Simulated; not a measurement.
The calculation's input:

```
crystal:
  lattice:
    - [0.0, -4.131915, 0.0]
    - [4.131915, 0.0, 0.0]
    - [-2.0659575, 2.0659575, 9.559843]
  atoms:
    - { symbol: Sr, position: [0.41495, 0.41495, 0.8299] }
    - { symbol: Sr, position: [0.58505, 0.58505, 0.1701] }
    - { symbol: Zn, position: [0.75, 0.25, 0.5] }
    - { symbol: Zn, position: [0.25, 0.75, 0.5] }
    - { symbol: Zn, position: [0.0, 0.0, 0.0] }
    - { symbol: As, position: [0.168345, 0.168345, 0.33669] }
    - { symbol: As, position: [0.831655, 0.831655, 0.66331] }
    - { symbol: O, position: [0.5, 0.0, 0.0] }
    - { symbol: O, position: [0.0, 0.5, 0.0] }
basis:
  ecutwfc: 500
  fft_grid_basis: typed
kpoints:
  mp_grid: { grid: [6, 6, 6] }
hamiltonian:
  xc: r2scan
  pseudopotentials: { kind: paw }
scf:
  occupations: { method: gaussian, width: 0.05 }
  n_extra_bands: 9
output:
  forces: true
  stress: false
  eigenvalues: true
  bader: false
  write_density: false
  volumetric_format: npy
  band_densities:
    - { e_range: [-1.12, -0.51] }
    - { e_range: [0.51, 1.12] }
    - { e_range: [-8.2, -5.63] }
    - { e_range: [-5.63, -3.08] }
    - { e_range: [-8.21, -0.49] }
    - { e_range: [-12.58, -11.2] }
    - { e_range: [-18.11, -17.02] }
  dos:
    e_range: [-30, 8]
    de: 0.02
    method: { smearing: { sigma: 0.03, scheme: gaussian } }
    projected: { site_lists: { As: [As], O: [O], Sr: [Sr], Zn: [Zn] } }
checkpoint:
  read: start.run
  write: ck
  compress: false
  write_wavefunctions: false
  write_every: 100000
```

Command:

```sh
dft run input.yaml --threads 2 --pin off --max-ram 4096MiB --backend cpu --events-out ev --progress --plain --runs-dir out
```

The picture shows the conventional cell (a = 4.13 Å, b = 4.13 Å, c = 19.12 Å, α = 90.00°, β = 90.00°, γ = 90.00°).

Space group I4/mmm; not relaxed (largest force 0.3 eV/Å); the calculation finds a residual pressure of about −3 GPa at this fixed cell. The cell comes from a database of computed structures, not from a measurement.

These are results of DFT r2SCAN, scalar-relativistic, plane waves, PAW, not measurements.

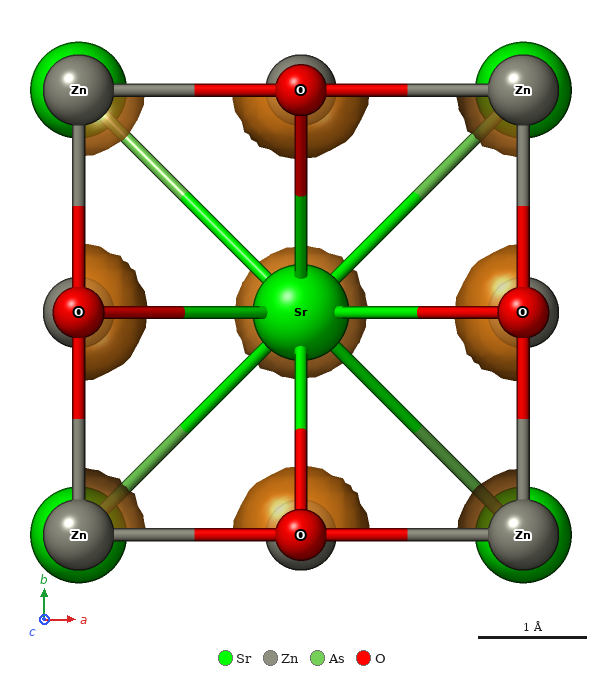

Sr₂Zn₃As₂O₂. Density of the Kohn–Sham states from −7.7 to −5.1 eV about the valence-band maximum (the lower third of the upper valence band), scaled to one electron a cell: orange surface at 0.05 1/Å³, in the conventional cell seen along the c axis.

Core electrons are frozen (PAW), so the fields are smoothed inside the atomic spheres.

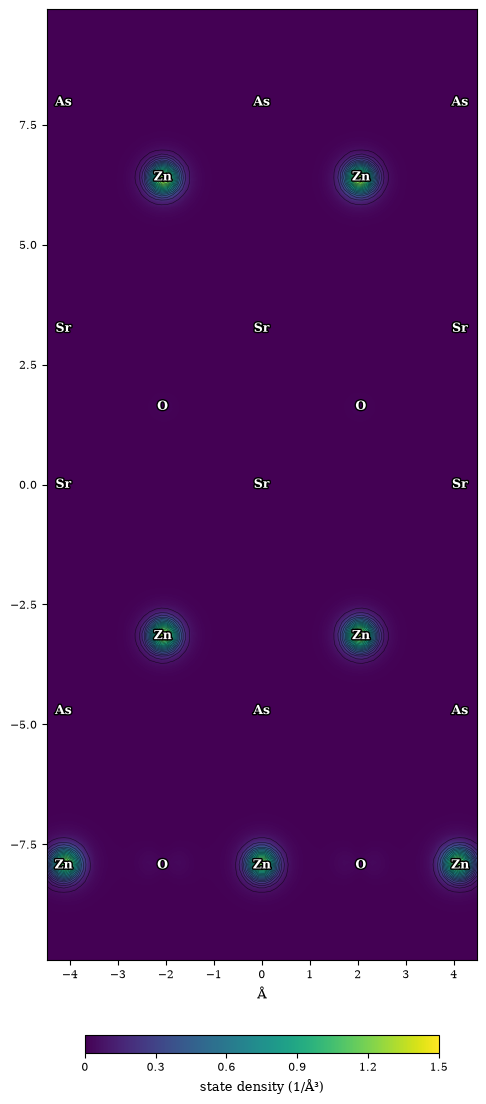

The same field as a map on the (010) plane of the conventional cell.

What is the character of these states?

Answer. Projected on a minimal set of atomic orbitals (Löwdin), they are Zn 3d (90 %).
- In space (atomic cells sized by Bader volumes) the density divides as Zn about 90 %, O little, As little and Sr little.
- It nearly vanishes midway along the shortest As–Zn contact.
- Little of the density lies between the atoms' surroundings.

Cost of the run: 36 s on 2 threads of Arm Neoverse N1, on a shared host, peak memory 0.88 GiB.
